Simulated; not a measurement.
The cell of C (R-3m, No. 166). The cell is taken from the input geometry of an electronic-structure calculation (not necessarily at equilibrium).

```
C
1.0
     2.45626    0.00000    0.00000
    -1.22813    2.12718    0.00000
     0.00000    0.00000   33.19087
C
12
Direct
  0.00000 0.00000 0.94854
  0.33333 0.66667 0.94854
  0.00000 0.00000 0.71813
  0.33333 0.66667 0.71813
  0.66667 0.33333 0.28187
  0.00000 0.00000 0.28187
  0.66667 0.33333 0.05146
  0.00000 0.00000 0.05146
  0.33333 0.66667 0.61521
  0.66667 0.33333 0.61521
  0.33333 0.66667 0.38479
  0.66667 0.33333 0.38479
```

Question: Take as void every point where the procrystal density (the sum of the densities of spherically averaged neutral Hartree-Fock atoms) is below 0.002 e/bohr³. What do the voids look like?

Answer: The voids take about 32 % of the cell (55 Å³ of 173.4 Å³) and are bounded by about 31 Å² of surface per cell. Where they connect, they form a two-dimensional network in layers parallel to (001).

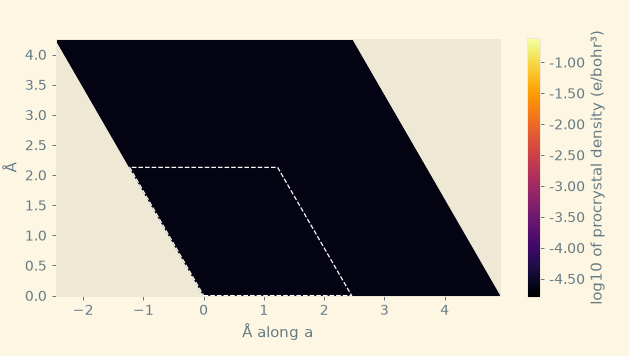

The procrystal density on the section z = 0.500 (parallel to a and b; the dashed line is one cell); the black line bounds the voids.

Time and hardware: the run behind this (4 atoms in its input) took 6.1 min on one thread (processor not recorded). The program was a development build.
